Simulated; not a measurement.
System: Mn₃Sb.

Space group Pm-3m; spin-polarised. Net moment 10.7 μB in the 4-atom cell of the calculation; not all magnetic orders were tried. r2SCAN tends to overestimate the moments of metals. Another magnetic order may lie lower.

```cif
data_structure
_symmetry_space_group_name_H-M 'P 1'
_symmetry_Int_Tables_number 1
_cell_length_a 4.0017
_cell_length_b 4.0017
_cell_length_c 4.0017
_cell_angle_alpha 90.000
_cell_angle_beta 90.000
_cell_angle_gamma 90.000
_cell_volume 64.08
loop_
_atom_site_label
_atom_site_type_symbol
_atom_site_fract_x
_atom_site_fract_y
_atom_site_fract_z
_atom_site_occupancy
Mn1 Mn 0.00000 0.50000 0.50000 1
Mn2 Mn 0.50000 0.00000 0.50000 1
Mn3 Mn 0.50000 0.50000 0.00000 1
Sb1 Sb 0.00000 0.00000 0.00000 1
```

These are results of DFT r2SCAN, scalar-relativistic, plane waves, PAW, not measurements.

What will a map of ρ − Σ ρ(atoms) show?

Answer. Mn–Mn (2.83 Å): Δρ is +0.007 e/Å³ at the midpoint.
Mn–Sb (2.83 Å): Δρ is +0.009 e/Å³ at the midpoint.
Over the whole cell, outside the masked cores, the largest gain, 0.03 e/Å³, lies 1.6 Å from an antimony nucleus and 1.8 Å from a manganese one, and the largest loss lies at the edge of the masked core of Sb.
The rearranged charge, half the integral of |Δρ|, is about 0.15 e an atom.
Bader charges: Mn +0.29 and Sb −0.86 e.

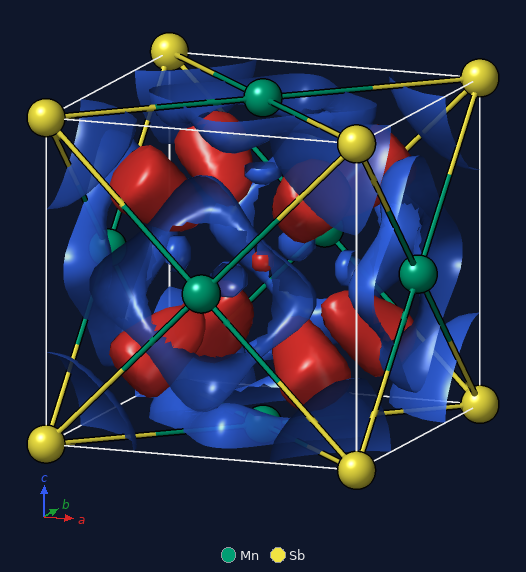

Computed deformation density: red surfaces at +0.02 and blue ones at −0.02 e/Å³, in the conventional cell seen slightly off an axis (the regions close to the nuclei are left out).

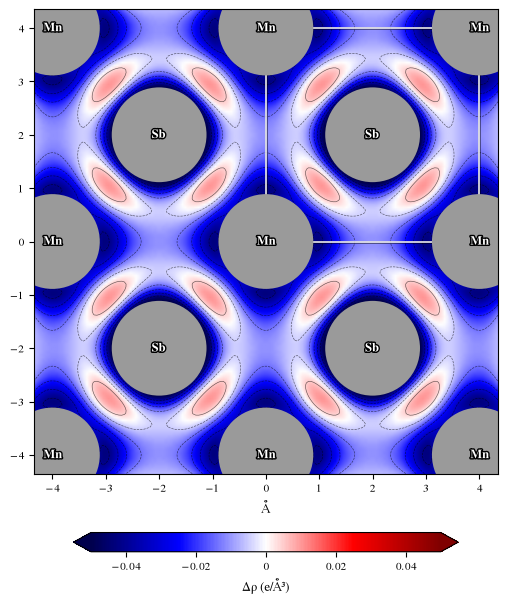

Computed deformation density: a map on the (010) plane of the conventional cell, with grey discs over the atomic cores.

Cores are masked to 0.9 Å (Mn) and 0.9 Å (Sb).

The plotted fields are those of the smooth pseudo-waves, so they aren't physical inside the PAW spheres.

Caution: this solution isn't shown to be the electronic ground state.

Cost of the run: 51 s on 2 threads of Intel(R) Xeon(R) Processor @ 2.70GHz, on a shared host, peak memory 0.66 GiB.
